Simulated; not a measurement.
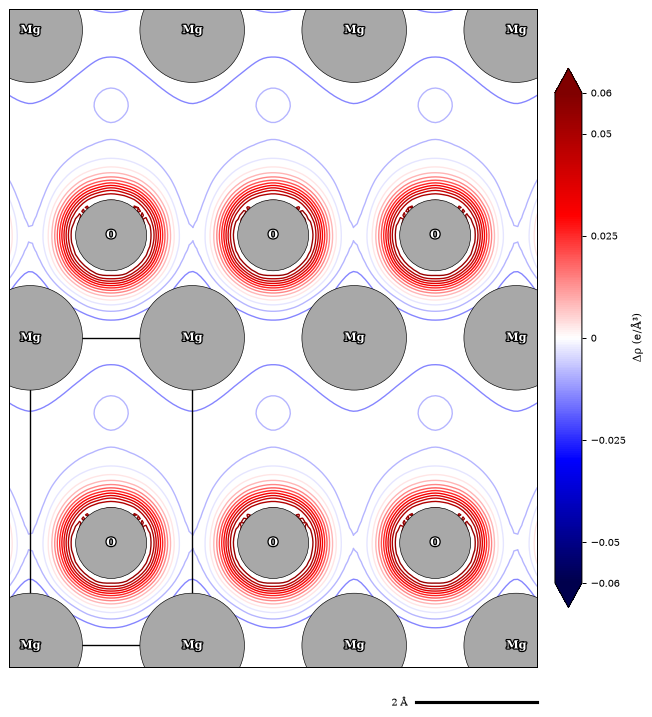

MgO. Difference of the valence pseudo-densities of two functionals at the same geometry, on the (110) plane of the calculation cell: one of HF and HSESOL less the other.

Space group P-6m2; a cell that goes back to a database of computed crystals (as listed there, or changed since), not necessarily the ambient phase.

Both computed with an electronic-structure code (plane waves, PAW), on the same k-point mesh. Grey discs cover the atomic cores.

```
Mg O
1.0
     2.93802    0.00000    0.00000
    -1.46901    2.54440    0.00000
     0.00000    0.00000    2.67968
Mg O
1 1
Direct
  0.00000 0.00000 0.00000
  0.33333 0.66667 0.50000
```

Q: Which was subtracted from which, and what does the map show?

A: It is HF less HSESOL. Against HSESOL, HF gives less density around Mg (−0.012 e/Å³ on average at 1.0 Å from the nucleus), more density around O (+0.045 e/Å³ on average at 0.7 Å from the nucleus) and less density in the space between the atoms (−0.006 e/Å³ on average).

Wall times with 2 atoms in the input: HSEsol band structure, 19 s; HF band structure, 23 s. They ran on one NVIDIA H100 GPU, with 2 threads of AMD EPYC 7R13 (Zen 3). Each time covers all that its run computed. The hosts were shared, so the times are rough. The program was a development build.
